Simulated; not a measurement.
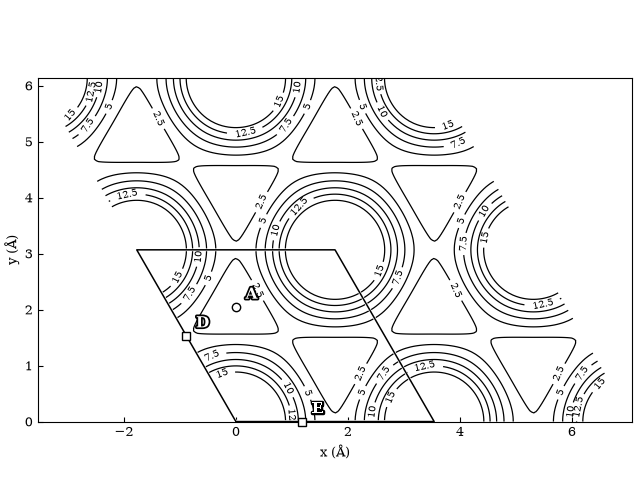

A bilayer of two PtS₂ sheets (1T type), the upper one turned by 180 degrees about the normal (6 atoms in the cell). The upper layer of a bilayer is slid over the lower one; relaxed at each slide: nothing; the origin of the map has S4 above S3; the distance between the facing planes is held at 3.79 Å. Places are given modulo a cell vector. The map is drawn in real space over the plane of the slide. The scan uses a 6 × 6 grid; 7 points were computed and 29 follow by symmetry. Energies are in mJ/m², from the lowest grid point. At a held distance the lowest stacking need not be the one that binds best once the distance relaxes. Computed with DFT PBE+D3(BJ), scalar-relativistic, plane waves, PAW. Settings: cutoff 420 eV, k-mesh 9×9×1, gaussian smearing 0.05 eV, no spin polarisation.

The picture shows contour lines labelled in mJ/m² (none above 15), the outline of one cell of the 2 × 2 shown, lettered points. Between grid points the surface is interpolated.

Question: Is A the lowest point of the computed grid?

Answer: Yes. A, at (2/6, 4/6) of the cell vectors, has the lowest energy of the grid.

Question: What kind of point is each of A, D, E: minimum, saddle, maximum or slope?

Answer: A: minimum; D: saddle point; E: on a slope. (In these two coordinates alone; a stationary point may lie a little off the grid point.)

Question: Rank the lettered points by energy, lowest first.

Answer: A (0.0 mJ/m²), D (2.6 mJ/m²), E (8.7 mJ/m²).

PAW datasets: the set soft_1.

The run behind this (6 atoms in its input) needed 3 min of wall time on one thread of Arm Neoverse V2. Launch command: `dft run input.yaml --threads 1 --pin off --max-ram 3072MiB --backend cpu --events-out ev --progress --plain --runs-dir out`. The host was shared, and the program was a development build.
